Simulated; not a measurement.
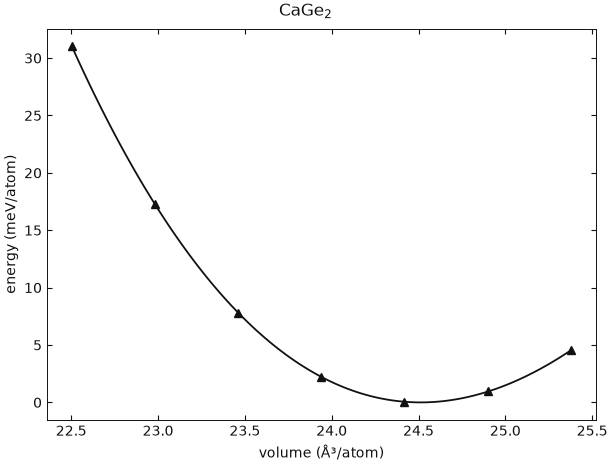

The figure shows the energy against volume for CaGe₂, space group R-3m (No. 166).

Structure:
```
CELL_PARAMETERS angstrom
1.98769 1.14759 5.24761
-1.98769 1.14759 5.24761
0.00000 -2.29518 5.24761
ATOMIC_POSITIONS crystal
Ge 0.20148 0.20148 0.20148
Ge 0.79852 0.79852 0.79852
Ca 0.00000 0.00000 0.00000
```

Method: plane-wave DFT, no spin polarisation; energies at scaled volumes of the given cell, shape and fractions fixed, counted from the fit's minimum, third-order Birch-Murnaghan fit. Level: PBE.

- k mesh: 8×8×8
- occupations: Fermi–Dirac
- smearing width: 0.05 eV
- potentials: built-in PAW
- wave cutoff: 420 eV
- density cutoff: 1680 eV

This calculation gives: equilibrium volume 24.51 Å³/atom and bulk modulus 51.0 GPa.

Now Ge is replaced by Si on all its sites, which gives CaSi₂ in the same structure. Predict the effect.

The equilibrium volume falls from 24.51 to 22.57 Å³/atom (−7.9 %) and the bulk modulus rises from 51.0 to 64.7 GPa (+27 %).

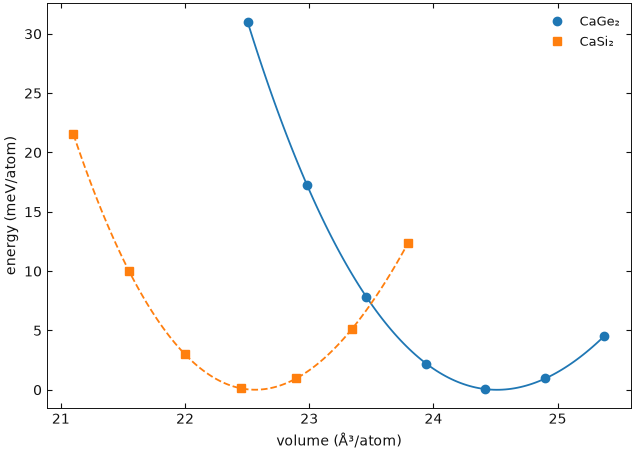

The two results together.

For both, limits of the calculation: the atomic fractions, and in a volume scan the shape, are frozen while scaling, which makes layered, chain and framework solids too stiff.

V0 and the bulk modulus come from third-order Birch–Murnaghan fits.

Of two timed runs behind this (PBE equation of state; inputs of 3 atoms), the shorter needed 23 s of wall time and the longer 43 s, on 1 to 2 threads of Arm Neoverse V1 or Intel Xeon at 2.3 GHz. The hosts were shared, and the program was a development build.
